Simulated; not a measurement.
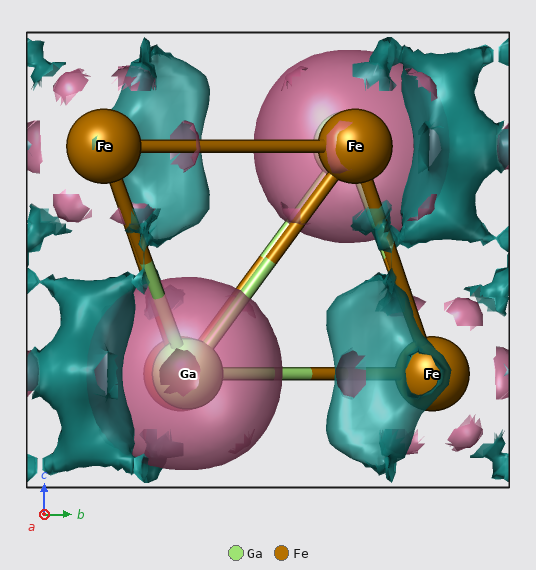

Figure. GaFe3. Density of the crystal less the sum of free-atom densities: teal surfaces at +0.03 and pink ones at −0.03 e/Å³, in the conventional cell seen along the a axis (the regions close to the nuclei are left out). Cores are masked to 0.8 Å (Ga) and 0.9 Å (Fe).

Space group P6_3/mmc; spin-polarised. Net moment 13.3 μB in the 8-atom cell of the calculation; other magnetic orders weren't tried. The cell comes from a database of computed structures, not from a measurement.

Theory: DFT PBE, scalar-relativistic, plane waves, PAW.

Core electrons are frozen (PAW), so the fields are smoothed inside the atomic spheres.

Input file:

```
crystal:
  lattice:
    - [5.1636928254, 0.0, 0.0]
    - [-2.5818464127, 4.4718891642, 0.0]
    - [0.0, 0.0, 4.21834133]
  atoms:
    - { symbol: Ga, position: [0.33333333, 0.66666667, 0.75] }
    - { symbol: Ga, position: [0.66666667, 0.33333333, 0.25] }
    - { symbol: Fe, position: [0.8402868, 0.1597132, 0.75], spin: 4.0 }
    - { symbol: Fe, position: [0.8402868, 0.68057361, 0.75], spin: 4.0 }
    - { symbol: Fe, position: [0.31942639, 0.1597132, 0.75], spin: 4.0 }
    - { symbol: Fe, position: [0.1597132, 0.8402868, 0.25], spin: 4.0 }
    - { symbol: Fe, position: [0.1597132, 0.31942639, 0.25], spin: 4.0 }
    - { symbol: Fe, position: [0.68057361, 0.8402868, 0.25], spin: 4.0 }
magnetization:
  spin_polarized: true
basis:
  ecutwfc: 420
  fft_grid_basis: typed
kpoints:
  mp_grid: { grid: [9, 9, 8] }
hamiltonian:
  xc: pbe
  pseudopotentials: { kind: paw }
scf:
  occupations: { method: gaussian, width: 0.05 }
output:
  forces: true
  stress: true
  eigenvalues: true
  bader: true
  write_density: true
  volumetric_format: npy
  populations: true
  elf: true
```

Launched as:

```sh
dft run input.yaml --threads 2 --pin off --max-ram 4096MiB --backend cpu --events-out ev --progress --plain --runs-dir out
```

The picture shows the conventional cell (a = 5.16 Å, b = 5.16 Å, c = 4.22 Å, α = 90.00°, β = 90.00°, γ = 120.00°).

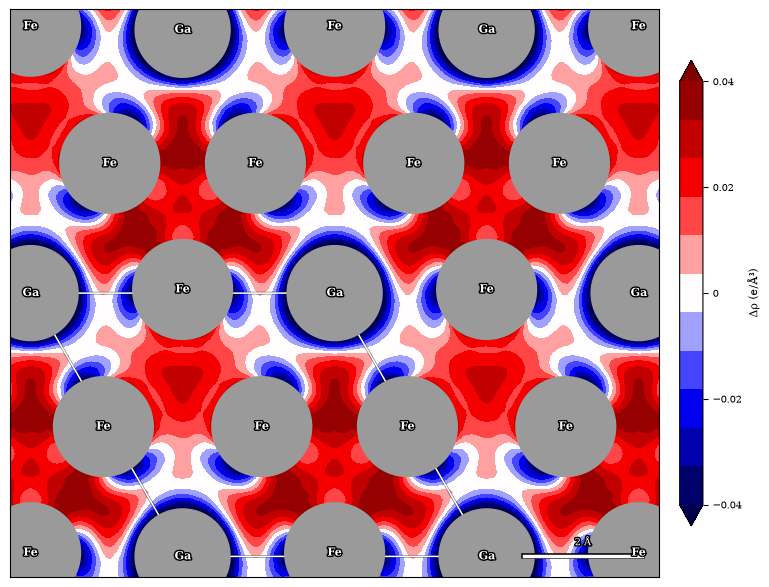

The same field as a map on the (001) plane of the conventional cell, with grey discs over the atomic cores.

Read the map: where is density gained and where lost?

Fe–Fe (2.47 Å): Δρ is +0.03 e/Å³ at the midpoint. Fe–Ga (2.58 Å): Δρ is about zero at the midpoint. Over the whole cell, outside the masked cores, the largest gain, 0.04 e/Å³, lies 1.5 Å from an iron nucleus and 1.8 Å from a gallium one, and the largest loss lies at the edge of the masked core of Ga. The rearranged charge, half the integral of |Δρ|, is about 0.14 e an atom. Bader charges: Ga −0.04 and Fe +0.01 e. Among metals such charges hang on how the charge between the atoms is shared out.

Does the calculation give a gap?

It is a metal at this level of theory.

Run time: 2 min on 2 threads of Arm Neoverse V1, on a shared host, peak memory 0.98 GiB.
